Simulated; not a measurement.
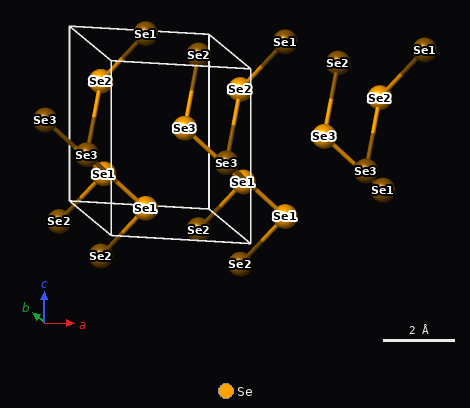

Figure 1. The structure as given in the input (ball-and-stick view of the cell of the calculation, repeated 2 × 1 × 1, seen slightly off an axis; neighbours outside the cell are drawn fainter; atoms are numbered from 1 in the order of the input).

**Two runs on Se**

System: Se (3 atoms in the cell).
Method of run 1: DFT, r2SCAN, dispersion d3bj, plane waves, PAW, no spin polarisation.

The structure derives from an entry of the Crystallography Open Database. Text and figures count atoms from 1; the logs count them from 0 in places.

Input file, run 1:
```yaml
crystal:
  lattice:
    - [4.0663877714, 0.0, 0.0]
    - [-2.0331938857, 3.5215951117, 0.0]
    - [0.0, 0.0, 5.128102203]
  atoms:
    - { symbol: Se, position: [0.2474441096, 0.0, 0.1666666667] }
    - { symbol: Se, position: [0.0, 0.2474441096, 0.8333333333] }
    - { symbol: Se, position: [0.7525558904, 0.7525558904, 0.5] }
kpoints:
  mp_grid: { grid: [12, 12, 8] }
hamiltonian:
  xc: r2scan
  dispersion: d3bj
scf:
  occupations: { method: gaussian, width: 0.02 }
output:
  forces: true
  eigenvalues: true
  stress: true
```

Launched with:
```bash
dft run input.yaml --threads 1 --pin off --max-ram 2560MiB --backend cpu --events-out ev --progress --plain --runs-dir out
```

Hardware: 1 thread of an x86-64 CPU, shared host.

Output, shortened to warnings, some set-up lines, iterations and results (run 1):
```
Warning: the engine holds no damping parameters fitted to this dispersion correction and functional, so the run takes those fitted to r2scan beside the three-body term, which d3bj leaves out (hamiltonian.dispersion, under Limitations)
Basis set: ecut = 500 eV, 1861 PW (Γ), exchange–correlation on 120×120×160 points (64 copies of the dense FFT grid, shifted against one another)
Symmetry: 6 space group operations
k-points: 131 of 1152 (time reversal used)
Initial density: superposition of atomic densities (neutral atoms: chi_scale 0, normalization atom), corrected by the library's trained network
[...]
SCF iter   1: F=—  HF=-16434.743162 eV  |F-HF|=—  |Δ(HF+E_count)|=         —  Δρ=3.26e-3  dr2=5.08e-3  dr2_τ=7.46e-3  ethr=1.77e-3  ⟨swp⟩=6.3  Hψ=16355  notcnv=0
SCF iter   2: F=—  HF=-16434.753196 eV  |F-HF|=—  |Δ(HF+E_count)|=   1.00e-2  Δρ=2.14e-3  dr2=2.05e-3  dr2_τ=4.27e-5  ethr=1.06e-5  ⟨swp⟩=2.0  Hψ=8515  notcnv=0  defer=131
SCF iter   3: F=—  HF=-16434.754011 eV  |F-HF|=—  |Δ(HF+E_count)|=   8.15e-4  Δρ=8.92e-4  dr2=4.06e-4  dr2_τ=7.93e-6  ethr=4.26e-6  ⟨swp⟩=2.0  Hψ=4195  notcnv=0
SCF iter   4: F=—  HF=-16434.754239 eV  |F-HF|=—  |Δ(HF+E_count)|=   2.28e-4  Δρ=1.34e-4  dr2=1.31e-5  dr2_τ=4.72e-7  ethr=8.45e-7  ⟨swp⟩=2.0  Hψ=5356  notcnv=0
SCF iter   5: F=—  HF=-16434.754248 eV  |F-HF|=—  |Δ(HF+E_count)|=   8.77e-6  Δρ=2.25e-5  dr2=3.69e-7  dr2_τ=1.21e-8  ethr=2.73e-8  ⟨swp⟩=3.0  Hψ=6782  notcnv=0
SCF iter   6: F=-16434.754248 eV  HF=-16434.754248 eV  |F-HF|=7.63e-9  |Δ(HF+E_count)|=   2.53e-7  Δρ=4.99e-6  dr2=1.13e-8  dr2_τ=5.58e-10  ethr=2.08e-10  ⟨swp⟩=5.0  Hψ=13866 …
SCF 1 converged in 6 iterations: F = -16434.754248 eV  dr2 = 1.13e-8
SCF converged after 6 iterations
Free energy (F): -16434.754248 eV
Harris-Foulkes:  -16434.754248 eV  (|F-HF|=7.63e-9)
Internal energy: -16434.754248 eV  (E = F + TS)
E sigma→0 (E₀):  -16434.754248 eV
Fermi energy:    8.518265 eV
--- Per-component energies (eV) ---
  E_band       = -1203.695622
  E_kinetic    = 351.622709
  E_local      = -7191.251187  (includes V_loc(G=0)·N_el)
  E_nonlocal   = -1781.469398
  E_hartree    = 3550.494133
  E_xc         = -292.793430
  E_vxc        = -314.908072  (∫ρ·V_xc dr)
  E_paw        = -5777.518429  (= ΣΔE_a)
  E_vpaw       = 615.608519  (= ΣTr[D̂ρ^β])
  E_aug_tail   = -0.000605  (compensation charges beyond the density's cutoff)
  E_vtau       = 15.717026  (kinetic-family band-sum trace: ∫τ·v_τ [+ j·A + Jᵃ·Aᵃ] dr)
  E_ewald      = -5288.040875
  E_disp       = -0.502856  (pairwise vdW)
  E_core_change = -5.294311  (= ΣΔE_core)
  E_smearing   = -0.000000  (= −TS)
  E_closure    = 0.000000  (closes the sum)
  Σ components = -16434.754248   (vs F -16434.754248, Δ=0.00e0)
--- Forces (eV/Å), atoms counted from 1 ---
  atom   1  Se    -0.37219778     0.00000000     0.00000000
  atom   2  Se     0.18609889    -0.32233274    -0.00000000
  atom   3  Se     0.18609889     0.32233274     0.00000000
  max |Σ_I F_I| component: 5.55e-17 eV/Å
--- Stress (GPa, compression-positive) ---
        0.440362      -0.000000       0.000000
       -0.000000       0.440362       0.000000
        0.000000       0.000000      -0.580246
  P = ⅓ Tr σ = 0.1002 GPa (1.002 kbar)
```

The input of run 2 differs as follows (lines with − go, lines with + come):
```diff
+basis:
+  ecutwfc: 500
-  dispersion: d3bj
+accuracy: medium
```

How does run 2 compare with run 1?

The total energies belong to different models, so their difference says nothing on which is more stable or more accurate. The pressure goes from 0.10 to 1.20 GPa. The number of SCF iterations is the same.

Output, shortened to warnings, some set-up lines, iterations and results (run 2):
```
Basis set: ecut = 500 eV, 1861 PW (Γ), exchange–correlation on 120×120×160 points (64 copies of the dense FFT grid, shifted against one another)
Symmetry: 6 space group operations
k-points: 131 of 1152 (time reversal used)
Initial density: superposition of atomic densities (neutral atoms: chi_scale 0, normalization atom), corrected by the library's trained network
[...]
SCF iter   1: F=—  HF=-16434.240306 eV  |F-HF|=—  |Δ(HF+E_count)|=         —  Δρ=3.26e-3  dr2=5.08e-3  dr2_τ=7.46e-3  ethr=1.77e-3  ⟨swp⟩=6.3  Hψ=16355  notcnv=0
SCF iter   2: F=—  HF=-16434.250340 eV  |F-HF|=—  |Δ(HF+E_count)|=   1.00e-2  Δρ=2.14e-3  dr2=2.05e-3  dr2_τ=4.27e-5  ethr=1.06e-5  ⟨swp⟩=2.0  Hψ=8515  notcnv=0  defer=131
SCF iter   3: F=—  HF=-16434.251155 eV  |F-HF|=—  |Δ(HF+E_count)|=   8.15e-4  Δρ=8.92e-4  dr2=4.06e-4  dr2_τ=7.93e-6  ethr=4.26e-6  ⟨swp⟩=2.0  Hψ=4195  notcnv=0
SCF iter   4: F=—  HF=-16434.251383 eV  |F-HF|=—  |Δ(HF+E_count)|=   2.28e-4  Δρ=1.34e-4  dr2=1.31e-5  dr2_τ=4.72e-7  ethr=8.45e-7  ⟨swp⟩=2.0  Hψ=5356  notcnv=0
SCF iter   5: F=—  HF=-16434.251392 eV  |F-HF|=—  |Δ(HF+E_count)|=   8.77e-6  Δρ=2.25e-5  dr2=3.69e-7  dr2_τ=1.21e-8  ethr=2.73e-8  ⟨swp⟩=3.0  Hψ=6782  notcnv=0
SCF iter   6: F=-16434.251392 eV  HF=-16434.251392 eV  |F-HF|=7.63e-9  |Δ(HF+E_count)|=   2.53e-7  Δρ=4.99e-6  dr2=1.13e-8  dr2_τ=5.58e-10  ethr=2.08e-10  ⟨swp⟩=5.0  Hψ=13866 …
SCF 1 converged in 6 iterations: F = -16434.251392 eV  dr2 = 1.13e-8
SCF converged after 6 iterations
Free energy (F): -16434.251392 eV
Harris-Foulkes:  -16434.251392 eV  (|F-HF|=7.63e-9)
Internal energy: -16434.251392 eV  (E = F + TS)
E sigma→0 (E₀):  -16434.251392 eV
Fermi energy:    8.518265 eV
--- Per-component energies (eV) ---
  E_band       = -1203.695622
  E_kinetic    = 351.622709
  E_local      = -7191.251187  (includes V_loc(G=0)·N_el)
  E_nonlocal   = -1781.469398
  E_hartree    = 3550.494133
  E_xc         = -292.793430
  E_vxc        = -314.908072  (∫ρ·V_xc dr)
  E_paw        = -5777.518429  (= ΣΔE_a)
  E_vpaw       = 615.608519  (= ΣTr[D̂ρ^β])
  E_aug_tail   = -0.000605  (compensation charges beyond the density's cutoff)
  E_vtau       = 15.717026  (kinetic-family band-sum trace: ∫τ·v_τ [+ j·A + Jᵃ·Aᵃ] dr)
  E_ewald      = -5288.040875
  E_core_change = -5.294311  (= ΣΔE_core)
  E_smearing   = -0.000000  (= −TS)
  E_closure    = 0.000000  (closes the sum)
  Σ components = -16434.251392   (vs F -16434.251392, Δ=0.00e0)
--- Forces (eV/Å), atoms counted from 1 ---
  atom   1  Se    -0.37008980     0.00000000    -0.00000000
  atom   2  Se     0.18504490    -0.32050717     0.00000000
  atom   3  Se     0.18504490     0.32050717    -0.00000000
  max |Σ_I F_I| component: 1.11e-16 eV/Å
--- Stress (GPa, compression-positive) ---
        1.541082      -0.000000       0.000000
        0.000000       1.541082       0.000000
        0.000000       0.000000       0.528336
  P = ⅓ Tr σ = 1.2035 GPa (12.035 kbar)
```

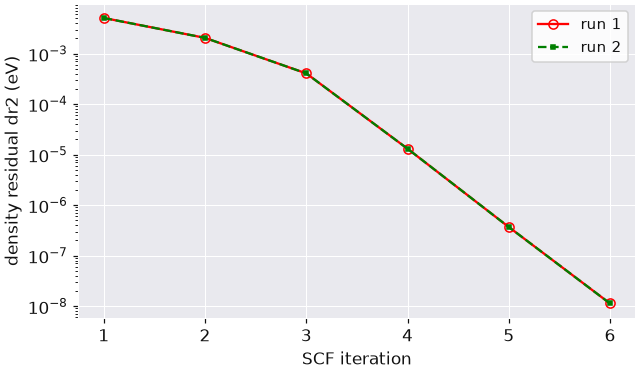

Figure 2. Convergence of the two runs: density residual dr2 against the SCF iteration. Run 1 takes 6 iterations in all, and run 2 takes 6.

The two runs side by side:

```tsv
quantity	run 1	run 2
outcome	converged	converged
free energy per atom (eV)	−5478.2514	−5478.0838
gap on the mesh (eV)	0.72	0.72
pressure (GPa)	0.10	1.20
largest force (eV/Å)	0.372	0.370
SCF iterations	6	6
irreducible k-points	131	131
plane waves at Γ	1861	1861
wall time (shared host)	42 s	41 s
```

For run 1: Warnings: the dispersion correction has no parameters fitted for this combination and takes those fitted for r2SCAN with other terms.
